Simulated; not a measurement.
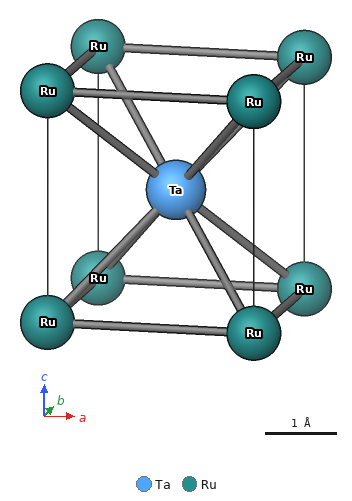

Normal modes of crystalline TaRu, at the zone centre. Style: ball-and-stick. Shown: the cell of the calculation, slightly off an axis.

Method: DFT PBEsol, scalar-relativistic, plane waves, PAW.

Input
```yaml
crystal:
  lattice:
    - [3.0280813934, 0.0, 0.0]
    - [0.0, 3.0280813934, 0.0]
    - [0.0, 0.0, 3.3815681471]
  atoms:
    - { symbol: Ta, position: [0.5, 0.5, 0.5] }
    - { symbol: Ru, position: [0.0, 0.0, 0.0] }
basis:
  ecutwfc: 420
kpoints:
  mp_grid: { grid: [14, 14, 12] }
hamiltonian:
  xc: pbesol
scf:
  occupations: { method: fermi_dirac, width: 0.15 }
output:
  eigenvalues: true
phonons:
  method: dfpt
  eigenvectors: true
```

Command:
```bash
dft run input.yaml --threads 1 --pin off --max-ram 3072MiB --backend cpu --events-out ev --progress --plain --runs-dir out
```

The frequencies depend somewhat on the k-mesh and the smearing.

List the optical modes.

Answer. The calculation's cell holds 2 atoms, so there are 3 optical modes, in 2 levels. The optical modes span A₂u + E_u. No level is unstable.

| level | symmetry | frequency (cm⁻¹) | activity |
| --- | --- | --- | --- |
| 1 | A₂u | 151 | infrared-active |
| 2 | E_u | 154 | infrared-active |

The crystal is a metal, so free carriers screen the infrared response.

The modes drawn as arrows (one member of each degenerate set):

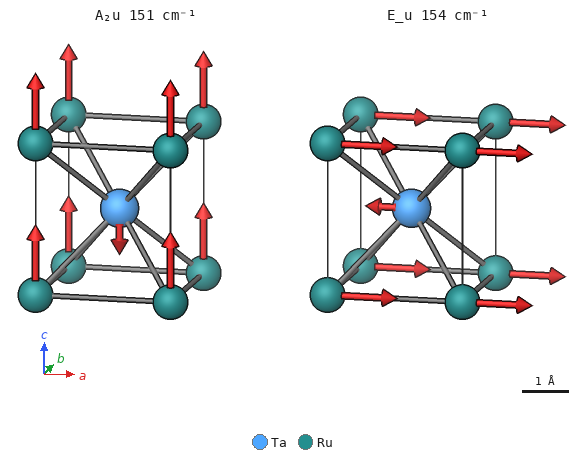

Timing: a run of the PBEsol phonon calculation behind this took 35 s of wall time on one thread of AMD EPYC 9R45 (Zen 5), with a peak memory of 1.1 GiB. The host was shared, and the program was a development build.
